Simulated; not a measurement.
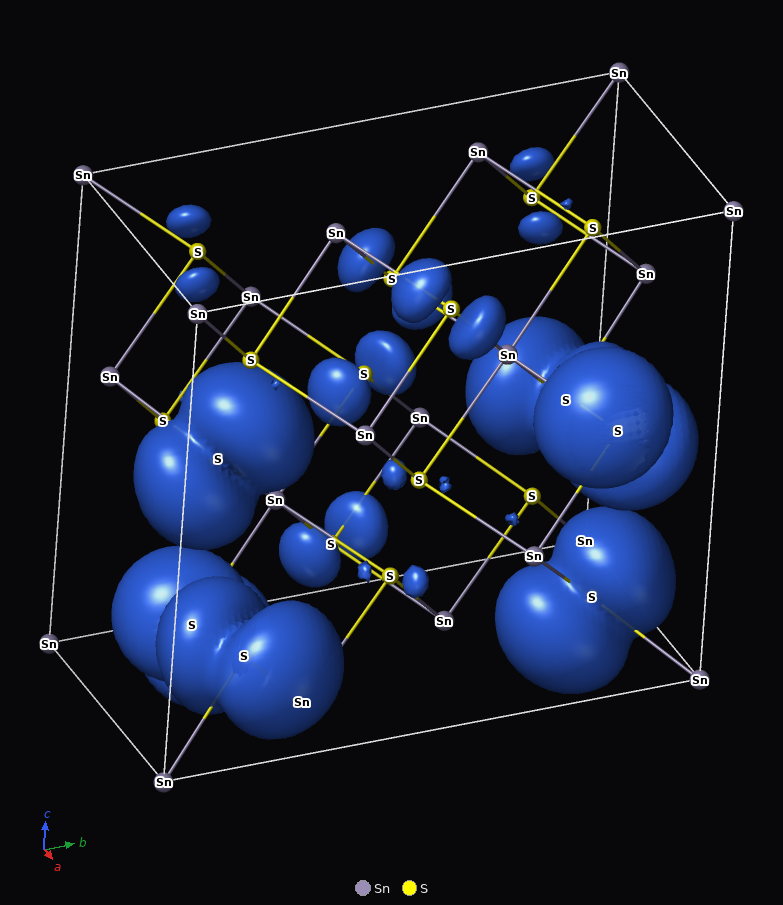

Sn₄S₉ (cell with a defect). Isosurfaces of the spin density at +0.01 (blue) and −0.01 e/Å³ (red), seen slightly off an axis. Sticks mark near contacts.

Spin-polarised.

All numbers below come from an electronic-structure code, DFT PBE, scalar-relativistic, plane waves, PAW.

In a PAW calculation such maps are meaningful between the atoms, not at the nuclei.

Q: Describe the spin distribution.

A: The largest spin moments sit on S: +0.4 μB (×6) in one cell of 26 atoms: parallel main moments (a ferromagnetic arrangement) in this solution. The cell of the calculation (26 atoms) carries 4.0 μB of net spin moment.

A run of the PBE relaxation behind this took 41 s of wall time on 4 threads of Intel Xeon 6975P-C (Granite Rapids). Shared host; development build.
